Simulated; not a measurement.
Single-point calculation of B6N6Cl (part 2 of 3)

Continued. System: B6N6Cl (slab, 13 atoms in the cell). Method: DFT PBEsol, scalar-relativistic, plane waves, PAW, PAW set soft_1, spin-polarised; cutoff 420 eV, 6×7×1 k-mesh, Gaussian smearing of 0.05 eV, collinear spins. The structure derives from a Materials Project entry.

Geometry of the input (Å; fractional positions):
```
5.0086  0.0000  0.0000
0.0000  4.1595  0.0000
0.0000  0.0000  21.1332
B  0.2500  0.7285  0.1893
B  0.7500  0.7285  0.1893
N  0.0000  0.6381  0.2184
N  0.5000  0.6381  0.2184
B  0.0000  0.4570  0.2768
B  0.5000  0.4570  0.2768
N  0.2500  0.3638  0.3028
N  0.7500  0.3638  0.3028
B  0.2500  0.1532  0.3629
B  0.7500  0.1532  0.3629
N  0.0000  0.0646  0.3849
N  0.5000  0.0646  0.3849
Cl 0.2500  0.5646  0.4227
```

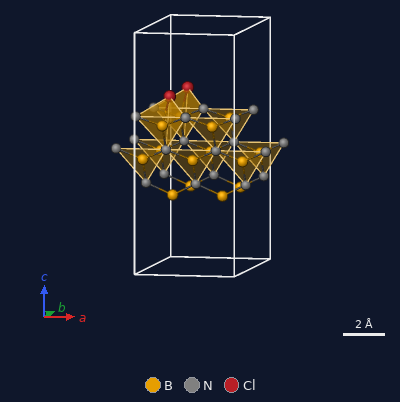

The structure (polyhedral view of the 1 × 2 repeat of the cell, with the vacuum cut short, seen slightly off an axis; polyhedra are completed across the faces of the cell). An atom can appear more than once, as a periodic image.

Output, continued:
```
SCF iter   1: F=—  HF=-4264.359208 eV  |F-HF|=—  |Δ(HF+E_count)|=         —  Δρ=4.71e-2 (↑4.71e-2 ↓4.47e-2)  dr2=8.20e1  dr2_m=6.17e-2  M=1.000 μB ∫|m|=1.018 μB  β_m=0.30  ethr=3.10e-3  p=0.000 e·Å  D=1.13e-6 V/Å  ΔV_dip=-0.00 eV  dr2_dipole=1.33e1  V_vac-E_F(+/−)=7.97/7.97 eV  ⟨swp⟩=8.1  Hψ=7404  notcnv=0  defer=43
efield: sawtooth ramp at fractional position 0.7860 (placed from the atoms, in the widest stretch of the axis that holds none; the zero of the levels goes with the place), width 0.0400; the density the first Hamiltonian is built on has a dipole p = 0.000 e·Å; the dipole correction subtracts the counter field D = 1.13e-6 V/Å, which shifts the + side's vacuum level by -0.00 eV against the − side's; the planar-averaged density in the ramp window peaks in size at 1.8e-6 e/Å³
preconditioner: auto → LDOS  [metal: Δε(μ)=0.015 eV  Ē_g=14.904 eV  σ=0.050 eV  W_gap=0.17  n_scr=48 (ndim 8)  ℏωp=13.1 eV  f_vac=0.621  D(μ)=4.15/eV (n_scr^D=14)]
spin=Collinear: LDOS preconditioning applied to the charge; magnetization (m = ρ↑ − ρ↓) channel mixes plain (no charge-response kernel on spin).
SCF iter   2: F=—  HF=-4296.625272 eV  |F-HF|=—  |Δ(HF+E_count)|=    3.23e1  Δρ=6.79e-2 (↑6.79e-2 ↓5.97e-2)  dr2=1.13e3  dr2_m=2.03e-1  M=0.223 μB ∫|m|=0.237 μB  β_m=0.30  ethr=3.10e-3  p=-1.624 e·Å  D=-6.68e-1 V/Å  ΔV_dip=14.11 eV  dr2_dipole=6.54e2  V_vac-E_F(+/−)=11.90/-2.21 eV  ⟨swp⟩=13.2  Hψ=8137  notcnv=0  defer=242  κ⁻¹=1.0e0(r=1)
SCF iter   3: F=—  HF=-4254.495369 eV  |F-HF|=—  |Δ(HF+E_count)|=    4.21e1  Δρ=2.80e-2 (↑2.80e-2 ↓2.72e-2)  dr2=2.07e1  dr2_m=1.94e-2  M=0.797 μB ∫|m|=0.893 μB  β_m=0.30  ethr=3.10e-3  p=-0.214 e·Å  D=-8.80e-2 V/Å  ΔV_dip=1.86 eV  dr2_dipole=9.98e-2  V_vac-E_F(+/−)=8.16/6.31 eV  ⟨swp⟩=5.8  Hψ=5050  notcnv=0  defer=237  κ⁻¹=6.1e-4(r=2)
SCF iter   4: F=—  HF=-4251.027160 eV  |F-HF|=—  |Δ(HF+E_count)|=    3.47e0  Δρ=1.68e-2 (↑1.68e-2 ↓1.59e-2)  dr2=2.08e1  dr2_m=1.74e-2  M=0.531 μB ∫|m|=0.704 μB  β_m=0.30  ethr=3.10e-3  p=-0.407 e·Å  D=-1.67e-1 V/Å  ΔV_dip=3.53 eV  dr2_dipole=5.72e0  V_vac-E_F(+/−)=8.07/4.56 eV  ⟨swp⟩=4.1  Hψ=3009  notcnv=0  defer=238  κ⁻¹=1.0e-4(r=3)
SCF iter   5: F=—  HF=-4253.649161 eV  |F-HF|=—  |Δ(HF+E_count)|=    2.62e0  Δρ=2.01e-2 (↑2.01e-2 ↓1.68e-2)  dr2=4.65e1  dr2_m=6.11e-2  M=0.774 μB ∫|m|=0.783 μB  β_m=0.30  ethr=3.10e-3  p=-0.392 e·Å  D=-1.61e-1 V/Å  ΔV_dip=3.41 eV  dr2_dipole=1.27e1  V_vac-E_F(+/−)=6.61/3.22 eV  ⟨swp⟩=5.4  Hψ=2837  notcnv=0  defer=203  κ⁻¹=4.8e-5(r=4)
SCF iter   6: F=—  HF=-4251.417463 eV  |F-HF|=—  |Δ(HF+E_count)|=    2.23e0  Δρ=1.69e-2 (↑1.69e-2 ↓1.48e-2)  dr2=3.54e1  dr2_m=4.09e-2  M=0.748 μB ∫|m|=0.761 μB  β_m=0.30  ethr=3.10e-3  p=-0.408 e·Å  D=-1.68e-1 V/Å  ΔV_dip=3.54 eV  dr2_dipole=1.03e1  V_vac-E_F(+/−)=6.51/2.99 eV  ⟨swp⟩=4.1  Hψ=2556  notcnv=0  defer=231  κ⁻¹=4.8e-5(r=5)
SCF iter   7: F=—  HF=-4249.993518 eV  |F-HF|=—  |Δ(HF+E_count)|=    1.42e0  Δρ=7.26e-3 (↑6.17e-3 ↓7.26e-3)  dr2=3.31e0  dr2_m=3.08e-2  M=0.223 μB ∫|m|=0.390 μB  β_m=0.30  ethr=3.10e-3  p=-0.342 e·Å  D=-1.41e-1 V/Å  ΔV_dip=2.97 eV  dr2_dipole=8.03e-1  V_vac-E_F(+/−)=7.00/4.04 eV  ⟨swp⟩=3.3  Hψ=2275  notcnv=0  defer=238  κ⁻¹=2.6e-5(r=6)
SCF iter   8: F=—  HF=-4249.944679 eV  |F-HF|=—  |Δ(HF+E_count)|=   4.88e-2  Δρ=3.65e-3 (↑3.65e-3 ↓3.61e-3)  dr2=3.24e-1  dr2_m=1.61e-2  M=0.209 μB ∫|m|=0.432 μB  β_m=0.30  ethr=3.10e-3  p=-0.312 e·Å  D=-1.28e-1 V/Å  ΔV_dip=2.71 eV  dr2_dipole=3.18e-2  V_vac-E_F(+/−)=7.08/4.38 eV  ⟨swp⟩=1.5  Hψ=1308  notcnv=0  defer=222  κ⁻¹=4.4e-6(r=7)
SCF iter   9: F=—  HF=-4249.964506 eV  |F-HF|=—  |Δ(HF+E_count)|=   1.98e-2  Δρ=2.31e-3 (↑1.79e-3 ↓2.31e-3)  dr2=9.36e-2  dr2_m=1.14e-2  M=0.142 μB ∫|m|=0.455 μB  β_m=0.30  ethr=5.89e-4  p=-0.264 e·Å  D=-1.09e-1 V/Å  ΔV_dip=2.29 eV  dr2_dipole=1.57e-2  V_vac-E_F(+/−)=6.98/4.68 eV  ⟨swp⟩=3.1  Hψ=1411  notcnv=0  defer=228  κ⁻¹=3.1e-7(r=8)
SCF iter  10: F=—  HF=-4249.974427 eV  |F-HF|=—  |Δ(HF+E_count)|=   9.92e-3  Δρ=1.68e-3 (↑1.47e-3 ↓1.68e-3)  dr2=1.06e-2  dr2_m=8.93e-3  M=0.072 μB ∫|m|=0.512 μB  β_m=0.30  ethr=1.70e-4  p=-0.238 e·Å  D=-9.77e-2 V/Å  ΔV_dip=2.07 eV  dr2_dipole=1.17e-3  V_vac-E_F(+/−)=7.00/4.94 eV  ⟨swp⟩=3.2  Hψ=1434  notcnv=0  defer=223  κ⁻¹=2.7e-7(r=8)
SCF iter  11: F=—  HF=-4249.983863 eV  |F-HF|=—  |Δ(HF+E_count)|=   9.44e-3  Δρ=2.10e-3 (↑1.49e-3 ↓2.10e-3)  dr2=1.08e-1  dr2_m=1.05e-2  M=-0.016 μB ∫|m|=0.610 μB  β_m=0.30  ethr=1.93e-5  p=-0.228 e·Å  D=-9.39e-2 V/Å  ΔV_dip=1.98 eV  dr2_dipole=3.79e-2  V_vac-E_F(+/−)=7.06/5.08 eV  ⟨swp⟩=3.5  Hψ=1852  notcnv=0  defer=219
Mixer restart at iter 11: flushing history
spin-set hold released at iteration 11 (site moments contracting): the magnetisation degrees of freedom join the quasi-Newton model from the next iteration; the mixer history was flushed
SCF iter  12: F=—  HF=-4249.994723 eV  |F-HF|=—  |Δ(HF+E_count)|=   1.09e-2  Δρ=2.53e-3 (↑1.77e-3 ↓2.53e-3)  dr2=3.83e-2  dr2_m=1.79e-2  M=-0.141 μB ∫|m|=0.744 μB  β_m=0.36  ethr=1.93e-5  p=-0.225 e·Å  D=-9.23e-2 V/Å  ΔV_dip=1.95 eV  dr2_dipole=1.24e-2  V_vac-E_F(+/−)=7.04/5.09 eV  ⟨swp⟩=1.8  Hψ=1242  notcnv=0  defer=217
density mixer auto → msr1: a metal under ldos (density of states about μ 1.20 of a free-electron gas's, 48 screened modes)
SCF iter  13: F=—  HF=-4250.060997 eV  |F-HF|=—  |Δ(HF+E_count)|=   6.63e-2  Δρ=3.81e-3 (↑2.03e-3 ↓3.81e-3)  dr2=5.53e-2  dr2_m=3.34e-2  M=-0.348 μB ∫|m|=1.056 μB  β_m=0.82  ethr=1.93e-5  p=-0.223 e·Å  D=-9.15e-2 V/Å  ΔV_dip=1.93 eV  dr2_dipole=9.72e-3  V_vac-E_F(+/−)=7.04/5.10 eV  ⟨swp⟩=2.7  Hψ=2001  notcnv=0  defer=218
SCF iter  14: F=-4250.183674 eV  HF=-4250.136646 eV  |F-HF|=4.70e-2  |Δ(HF+E_count)|=   7.56e-2  Δρ=3.14e-3 (↑2.09e-3 ↓3.14e-3)  dr2=1.15e-2  dr2_m=2.70e-2  M=-0.224 μB ∫|m|=1.271 μB  β_m=0.75  ethr=1.93e-5  p=-0.223 e·Å  D=-9.16e-2 V/Å  ΔV_dip=1.94 eV  dr2_dipole=5.69e-5  V_vac-E_F(+/−)=7.01/5.07 eV  ⟨swp⟩=3.1  Hψ=2362  notcnv=0  defer=218
SCF iter  15: F=-4250.059554 eV  HF=-4250.270160 eV  |F-HF|=2.11e-1  |Δ(HF+E_count)|=   1.34e-1  Δρ=5.27e-3 (↑5.27e-3 ↓4.00e-3)  dr2=2.90e-1  dr2_m=7.93e-2  M=0.166 μB ∫|m|=1.727 μB  β_m=0.91  ethr=1.93e-5  p=-0.226 e·Å  D=-9.27e-2 V/Å  ΔV_dip=1.96 eV  dr2_dipole=8.94e-2  V_vac-E_F(+/−)=7.07/5.11 eV  ⟨swp⟩=3.3  Hψ=2343  notcnv=0  defer=219  recentre
SCF iter  16: F=-4249.732010 eV  HF=-4250.294961 eV  |F-HF|=5.63e-1  |Δ(HF+E_count)|=   2.48e-2  Δρ=6.16e-3 (↑6.16e-3 ↓4.05e-3)  dr2=5.80e-1  dr2_m=9.17e-2  M=0.216 μB ∫|m|=1.759 μB  β_m=0.68  ethr=1.93e-5  p=-0.225 e·Å  D=-9.23e-2 V/Å  ΔV_dip=1.95 eV  dr2_dipole=1.81e-1  V_vac-E_F(+/−)=7.08/5.13 eV  ⟨swp⟩=2.2  Hψ=1404  notcnv=0  defer=224  recentre
SCF iter  17: F=-4250.301462 eV  HF=-4250.241201 eV  |F-HF|=6.03e-2  |Δ(HF+E_count)|=   5.38e-2  Δρ=4.09e-3 (↑4.09e-3 ↓3.93e-3)  dr2=5.81e-2  dr2_m=6.25e-2  M=0.075 μB ∫|m|=1.637 μB  β_m=0.96  ethr=1.93e-5  p=-0.223 e·Å  D=-9.18e-2 V/Å  ΔV_dip=1.94 eV  dr2_dipole=1.54e-2  V_vac-E_F(+/−)=7.04/5.10 eV  ⟨swp⟩=2.3  Hψ=1875  notcnv=0  defer=225
SCF iter  18: F=-4249.310215 eV  HF=-4250.464716 eV  |F-HF|=1.15e0  |Δ(HF+E_count)|=   2.24e-1  Δρ=6.30e-3 (↑6.30e-3 ↓2.39e-3)  dr2=9.92e-1  dr2_m=5.71e-2  M=0.221 μB ∫|m|=1.858 μB  β_m=0.96  ethr=1.93e-5  p=-0.221 e·Å  D=-9.08e-2 V/Å  ΔV_dip=1.92 eV  dr2_dipole=2.98e-1  V_vac-E_F(+/−)=7.09/5.17 eV  ⟨swp⟩=3.7  Hψ=2492  notcnv=0  defer=228  recentre
SCF iter  19: F=-4249.807285 eV  HF=-4250.398836 eV  |F-HF|=5.92e-1  |Δ(HF+E_count)|=   6.59e-2  Δρ=5.60e-3 (↑5.60e-3 ↓2.64e-3)  dr2=5.50e-1  dr2_m=5.95e-2  M=0.130 μB ∫|m|=1.748 μB  β_m=0.96  ethr=1.93e-5  p=-0.230 e·Å  D=-9.45e-2 V/Å  ΔV_dip=2.00 eV  dr2_dipole=1.75e-1  V_vac-E_F(+/−)=7.07/5.08 eV  ⟨swp⟩=2.9  Hψ=2425  notcnv=0  defer=246  recentre
SCF iter  20: F=-4249.815419 eV  HF=-4250.433364 eV  |F-HF|=6.18e-1  |Δ(HF+E_count)|=   3.45e-2  Δρ=5.62e-3 (↑5.62e-3 ↓2.27e-3)  dr2=5.69e-1  dr2_m=5.02e-2  M=0.180 μB ∫|m|=1.771 μB  β_m=0.12  ethr=1.93e-5  p=-0.212 e·Å  D=-8.73e-2 V/Å  ΔV_dip=1.84 eV  dr2_dipole=1.63e-1  V_vac-E_F(+/−)=7.08/5.24 eV  ⟨swp⟩=2.7  Hψ=2288  notcnv=0  defer=251  recentre
SCF iter  21: F=-4250.367183 eV  HF=-4250.271897 eV  |F-HF|=9.53e-2  |Δ(HF+E_count)|=   1.61e-1  Δρ=3.96e-3 (↑3.01e-3 ↓3.96e-3)  dr2=1.64e-2  dr2_m=4.80e-2  M=0.033 μB ∫|m|=1.610 μB  β_m=0.15  ethr=1.93e-5  p=-0.215 e·Å  D=-8.83e-2 V/Å  ΔV_dip=1.87 eV  dr2_dipole=1.09e-4  V_vac-E_F(+/−)=7.02/5.15 eV  ⟨swp⟩=3.2  Hψ=2369  notcnv=0  defer=260
SCF iter  22: F=-4250.426413 eV  HF=-4250.385056 eV  |F-HF|=4.14e-2  |Δ(HF+E_count)|=   1.13e-1  Δρ=2.48e-3 (↑2.05e-3 ↓2.48e-3)  dr2=8.64e-3  dr2_m=2.04e-2  M=0.006 μB ∫|m|=1.578 μB  β_m=0.39  ethr=1.93e-5  p=-0.207 e·Å  D=-8.53e-2 V/Å  ΔV_dip=1.80 eV  dr2_dipole=2.63e-3  V_vac-E_F(+/−)=7.03/5.22 eV  ⟨swp⟩=3.2  Hψ=2499  notcnv=0  defer=259
SCF iter  23: F=-4249.582663 eV  HF=-4250.440357 eV  |F-HF|=8.58e-1  |Δ(HF+E_count)|=   5.53e-2  Δρ=6.46e-3 (↑1.54e-3 ↓6.46e-3)  dr2=8.55e-1  dr2_m=4.12e-2  M=0.320 μB ∫|m|=1.511 μB  β_m=0.39  ethr=1.57e-5  p=-0.187 e·Å  D=-7.70e-2 V/Å  ΔV_dip=1.63 eV  dr2_dipole=1.95e-1  V_vac-E_F(+/−)=6.97/5.35 eV  ⟨swp⟩=4.9  Hψ=3174  notcnv=0  defer=254  recentre
SCF iter  24: F=-4249.170574 eV  HF=-4250.503274 eV  |F-HF|=1.33e0  |Δ(HF+E_count)|=   6.29e-2  Δρ=6.50e-3 (↑2.19e-3 ↓6.50e-3)  dr2=1.17e0  dr2_m=4.22e-2  M=0.260 μB ∫|m|=1.369 μB  β_m=0.39  ethr=1.57e-5  p=-0.197 e·Å  D=-8.08e-2 V/Å  ΔV_dip=1.71 eV  dr2_dipole=3.02e-1  V_vac-E_F(+/−)=6.96/5.25 eV  ⟨swp⟩=4.3  Hψ=3003  notcnv=0  defer=250  recentre
SCF iter  25: F=-4249.974357 eV  HF=-4250.493669 eV  |F-HF|=5.19e-1  |Δ(HF+E_count)|=   9.60e-3  Δρ=5.08e-3 (↑1.71e-3 ↓5.08e-3)  dr2=5.16e-1  dr2_m=2.56e-2  M=0.277 μB ∫|m|=1.484 μB  β_m=0.23  ethr=1.57e-5  p=-0.191 e·Å  D=-7.86e-2 V/Å  ΔV_dip=1.66 eV  dr2_dipole=1.01e-1  V_vac-E_F(+/−)=6.99/5.33 eV  ⟨swp⟩=2.7  Hψ=1949  notcnv=0  defer=250  recentre
SCF iter  26: F=-4250.272620 eV  HF=-4250.461213 eV  |F-HF|=1.89e-1  |Δ(HF+E_count)|=   3.25e-2  Δρ=3.42e-3 (↑3.42e-3 ↓1.06e-3)  dr2=1.81e-1  dr2_m=1.84e-2  M=0.133 μB ∫|m|=1.664 μB  β_m=0.07  ethr=1.57e-5  p=-0.201 e·Å  D=-8.26e-2 V/Å  ΔV_dip=1.74 eV  dr2_dipole=4.85e-2  V_vac-E_F(+/−)=7.06/5.32 eV  ⟨swp⟩=4.2  Hψ=2355  notcnv=0  defer=250  recentre
SCF iter  27: F=-4250.449232 eV  HF=-4250.410867 eV  |F-HF|=3.84e-2  |Δ(HF+E_count)|=   5.03e-2  Δρ=2.04e-3 (↑2.02e-3 ↓2.04e-3)  dr2=2.29e-3  dr2_m=1.66e-2  M=0.021 μB ∫|m|=1.575 μB  β_m=0.10  ethr=1.57e-5  p=-0.207 e·Å  D=-8.49e-2 V/Å  ΔV_dip=1.79 eV  dr2_dipole=5.94e-4  V_vac-E_F(+/−)=7.03/5.24 eV  ⟨swp⟩=2.7  Hψ=2185  notcnv=0  defer=255
SCF iter  28: F=-4250.409793 eV  HF=-4250.458003 eV  |F-HF|=4.82e-2  |Δ(HF+E_count)|=   4.71e-2  Δρ=2.78e-3 (↑2.78e-3 ↓1.07e-3)  dr2=6.57e-2  dr2_m=1.41e-2  M=0.110 μB ∫|m|=1.610 μB  β_m=0.13  ethr=4.17e-6  p=-0.203 e·Å  D=-8.33e-2 V/Å  ΔV_dip=1.76 eV  dr2_dipole=1.38e-2  V_vac-E_F(+/−)=7.05/5.29 eV  ⟨swp⟩=3.0  Hψ=2151  notcnv=0  defer=255  recentre
SCF iter  29: F=-4250.389974 eV  HF=-4250.456887 eV  |F-HF|=6.69e-2  |Δ(HF+E_count)|=   1.12e-3  Δρ=2.27e-3 (↑1.79e-3 ↓2.27e-3)  dr2=8.32e-2  dr2_m=1.15e-2  M=0.112 μB ∫|m|=1.521 μB  β_m=0.13  ethr=4.17e-6  p=-0.205 e·Å  D=-8.41e-2 V/Å  ΔV_dip=1.78 eV  dr2_dipole=1.54e-2  V_vac-E_F(+/−)=7.01/5.24 eV  ⟨swp⟩=2.2  Hψ=1896  notcnv=0  defer=255  recentre
SCF iter  30: F=-4250.306622 eV  HF=-4250.464846 eV  |F-HF|=1.58e-1  |Δ(HF+E_count)|=   7.96e-3  Δρ=2.58e-3 (↑1.41e-3 ↓2.58e-3)  dr2=1.53e-1  dr2_m=9.68e-3  M=0.106 μB ∫|m|=1.486 μB  β_m=0.03  ethr=4.17e-6  p=-0.205 e·Å  D=-8.43e-2 V/Å  ΔV_dip=1.78 eV  dr2_dipole=3.58e-2  V_vac-E_F(+/−)=7.01/5.22 eV  ⟨swp⟩=1.9  Hψ=1486  notcnv=0  defer=255  recentre
SCF iter  31: F=-4250.458975 eV  HF=-4250.426455 eV  |F-HF|=3.25e-2  |Δ(HF+E_count)|=   3.84e-2  Δρ=2.11e-3 (↑2.11e-3 ↓1.76e-3)  dr2=2.66e-3  dr2_m=1.50e-2  M=0.029 μB ∫|m|=1.577 μB  β_m=0.05  ethr=4.17e-6  p=-0.206 e·Å  D=-8.46e-2 V/Å  ΔV_dip=1.79 eV  dr2_dipole=4.44e-4  V_vac-E_F(+/−)=7.04/5.25 eV  ⟨swp⟩=3.0  Hψ=2184  notcnv=0  defer=255
SCF iter  32: F=-4250.461979 eV  HF=-4250.445789 eV  |F-HF|=1.62e-2  |Δ(HF+E_count)|=   1.93e-2  Δρ=1.77e-3 (↑1.77e-3 ↓1.40e-3)  dr2=6.22e-3  dr2_m=9.95e-3  M=0.010 μB ∫|m|=1.554 μB  β_m=0.38  ethr=4.17e-6  p=-0.205 e·Å  D=-8.44e-2 V/Å  ΔV_dip=1.78 eV  dr2_dipole=1.79e-3  V_vac-E_F(+/−)=7.04/5.26 eV  ⟨swp⟩=2.6  Hψ=2096  notcnv=0  defer=255
SCF iter  33: F=-4250.473107 eV  HF=-4250.475312 eV  |F-HF|=2.21e-3  |Δ(HF+E_count)|=   2.95e-2  Δρ=5.28e-4 (↑4.00e-4 ↓5.28e-4)  dr2=3.59e-3  dr2_m=4.23e-4  M=-0.059 μB ∫|m|=1.589 μB  β_m=0.64  ethr=4.17e-6  p=-0.202 e·Å  D=-8.32e-2 V/Å  ΔV_dip=1.76 eV  dr2_dipole=2.69e-4  V_vac-E_F(+/−)=7.03/5.27 eV  ⟨swp⟩=3.3  Hψ=2674  notcnv=0  defer=254
SCF iter  34: F=-4250.459910 eV  HF=-4250.476250 eV  |F-HF|=1.63e-2  |Δ(HF+E_count)|=   9.38e-4  Δρ=5.90e-4 (↑5.90e-4 ↓3.17e-4)  dr2=1.34e-2  dr2_m=4.94e-4  M=-0.027 μB ∫|m|=1.589 μB  β_m=0.64  ethr=4.17e-6  p=-0.200 e·Å  D=-8.22e-2 V/Å  ΔV_dip=1.74 eV  dr2_dipole=4.45e-3  V_vac-E_F(+/−)=7.04/5.30 eV  ⟨swp⟩=2.3  Hψ=2018  notcnv=0  defer=253  recentre
SCF iter  35: F=-4250.475330 eV  HF=-4250.476082 eV  |F-HF|=7.52e-4  |Δ(HF+E_count)|=   1.68e-4  Δρ=1.91e-4 (↑1.81e-4 ↓1.91e-4)  dr2=8.87e-4  dr2_m=7.55e-5  M=-0.043 μB ∫|m|=1.587 μB  β_m=0.82  ethr=4.17e-6  p=-0.199 e·Å  D=-8.19e-2 V/Å  ΔV_dip=1.73 eV  dr2_dipole=2.46e-4  V_vac-E_F(+/−)=7.03/5.30 eV  ⟨swp⟩=1.0  Hψ=1054  notcnv=0  defer=253
SCF iter  36: F=-4250.476170 eV  HF=-4250.476195 eV  |F-HF|=2.48e-5  |Δ(HF+E_count)|=   1.13e-4  Δρ=8.94e-5 (↑8.84e-5 ↓8.94e-5)  dr2=1.01e-4  dr2_m=1.56e-5  M=-0.050 μB ∫|m|=1.583 μB  β_m=0.76  ethr=1.61e-6  p=-0.197 e·Å  D=-8.10e-2 V/Å  ΔV_dip=1.71 eV  dr2_dipole=6.04e-7  V_vac-E_F(+/−)=7.03/5.32 eV  ⟨swp⟩=1.7  Hψ=1110  notcnv=0  defer=253
SCF iter  37: F=-4250.476101 eV  HF=-4250.476234 eV  |F-HF|=1.33e-4  |Δ(HF+E_count)|=   3.86e-5  Δρ=8.43e-5 (↑8.43e-5 ↓4.28e-5)  dr2=1.34e-4  dr2_m=1.09e-5  M=-0.054 μB ∫|m|=1.581 μB  β_m=0.88  ethr=1.83e-7  p=-0.196 e·Å  D=-8.06e-2 V/Å  ΔV_dip=1.70 eV  dr2_dipole=2.86e-5  V_vac-E_F(+/−)=7.03/5.32 eV  ⟨swp⟩=2.0  Hψ=1687  notcnv=0  defer=253
SCF iter  38: F=-4250.476236 eV  HF=-4250.476245 eV  |F-HF|=9.13e-6  |Δ(HF+E_count)|=   1.13e-5  Δρ=2.75e-5 (↑1.54e-5 ↓2.75e-5)  dr2=1.06e-5  dr2_m=1.01e-6  M=-0.052 μB ∫|m|=1.580 μB  β_m=0.94  ethr=1.83e-7  p=-0.196 e·Å  D=-8.04e-2 V/Å  ΔV_dip=1.70 eV  dr2_dipole=2.10e-6  V_vac-E_F(+/−)=7.03/5.33 eV  ⟨swp⟩=1.3  Hψ=1221  notcnv=0  defer=253
SCF iter  39: F=-4250.476227 eV  HF=-4250.476244 eV  |F-HF|=1.78e-5  |Δ(HF+E_count)|=   5.55e-7  Δρ=1.84e-5 (↑1.84e-5 ↓1.53e-5)  dr2=1.52e-5  dr2_m=4.65e-7  M=-0.051 μB ∫|m|=1.580 μB  β_m=0.86  ethr=1.93e-8  p=-0.196 e·Å  D=-8.04e-2 V/Å  ΔV_dip=1.70 eV  dr2_dipole=4.75e-6  V_vac-E_F(+/−)=7.03/5.33 eV  ⟨swp⟩=2.1  Hψ=1914  notcnv=0  defer=254
SCF iter  40: F=-4250.476244 eV  HF=-4250.476245 eV  |F-HF|=1.25e-6  |Δ(HF+E_count)|=   5.42e-7  Δρ=8.33e-6 (↑4.23e-6 ↓8.33e-6)  dr2=1.35e-6  dr2_m=9.31e-8  M=-0.051 μB ∫|m|=1.580 μB  β_m=0.85  ethr=1.93e-8  p=-0.196 e·Å  D=-8.04e-2 V/Å  ΔV_dip=1.70 eV  dr2_dipole=3.14e-7  V_vac-E_F(+/−)=7.03/5.33 eV  ⟨swp⟩=2.4  Hψ=1539  notcnv=0  defer=254
```

Cost: a run of the PBEsol single point behind this (13 atoms in its input) took 7 min on one thread of Arm Neoverse N1, with a peak memory of 0.81 GiB. Launch command: `dft run input.yaml --threads 1 --pin off --max-ram 3072MiB --backend cpu --events-out ev --progress --plain --runs-dir out`. The host was shared, and the program was a development build.
